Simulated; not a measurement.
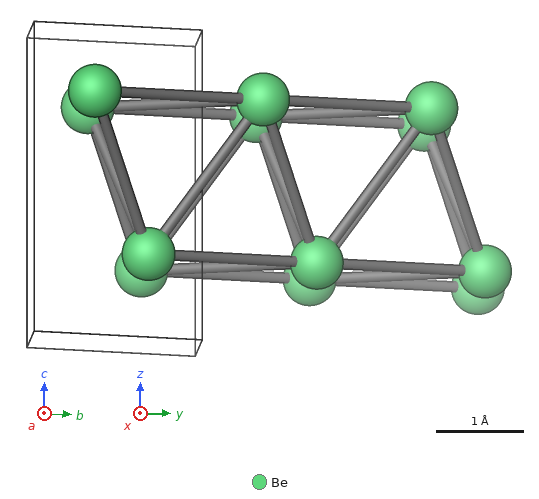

A scan of solid Be (P6_3/mmc): Be1 (one in each cell of 2 atoms) is moved over the plane of the Cartesian directions y and z, all else fixed. The picture shows the reference cell. The picture is a ball-and-stick view of the cell of the calculation, repeated 2 × 3 × 1 with one cell outlined, seen nearly along the normal of the scanned plane.

These are results of DFT PBE, scalar-relativistic, plane waves, PAW, not measurements. (plane-wave cutoff 420 eV; k-point mesh 24 × 24 × 14; occupations gaussian; smearing width 0.15 eV; no spin polarisation). Energies (free energies at the smearing named) are counted from the cell as listed in its source, which wasn't relaxed.

Input file:
```yaml
crystal:
  lattice:
    - [2.2995019849, 0.0, 0.0]
    - [-1.1497509925, 1.991427135, 0.0]
    - [0.0, 0.0, 3.6009]
  atoms:
    - { symbol: Be, position: [0.3333333333, 0.6666666667, 0.25] }
    - { symbol: Be, position: [0.6666666667, 0.3333333333, 0.75] }
basis:
  ecutwfc: 420
kpoints:
  mp_grid: { grid: [24, 24, 14] }
hamiltonian:
  xc: pbe
scf:
  occupations: { method: gaussian, width: 0.15 }
output:
  forces: true
  stress: true
  eigenvalues: true
```

Run as
```bash
dft run input.yaml --threads 1 --pin off --max-ram 2560MiB --backend cpu --events-out ev --progress --plain --runs-dir out
```

### What energies does the calculation give on a grid with rows −0.60, −0.30, 0.00, 0.30, 0.60 and columns −0.60, −0.30, 0.00, 0.30, 0.60 (displacement along y (Å); displacement along z (Å))?

Rows: displacement along y (Å); columns: displacement along z (Å); values in eV/cell.

```tsv
	−0.60	−0.30	0.00	0.30	0.60
−0.60	2.12	0.68	0.26	0.68	2.12
−0.30	1.79	0.48	0.11	0.48	1.79
0.00	1.53	0.34	0.00	0.34	1.53
0.30	2.00	0.58	0.18	0.58	2.00
0.60	3.58	1.34	0.73	1.34	3.58
```

In pairs of (displacement along y (Å); displacement along z (Å)): the lowest computed point lies at (0.00, 0.00) (0.00 eV/cell), the highest at (0.60, −0.60), (0.60, 0.60) (3.58 eV/cell).  Over the ranges scanned the energy rises more along the second axis, the displacement along z.

As a map, interpolated between the computed points (dots):

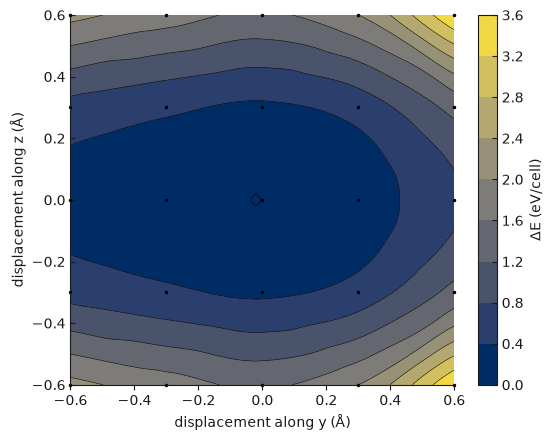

Run times: 14 of the runs behind this (PBE single point; inputs of 2 atoms) needed 3.4 to 23 s of wall time each (median 14 s), on one thread of Arm Neoverse V1. The hosts were shared, and the program was a development build.
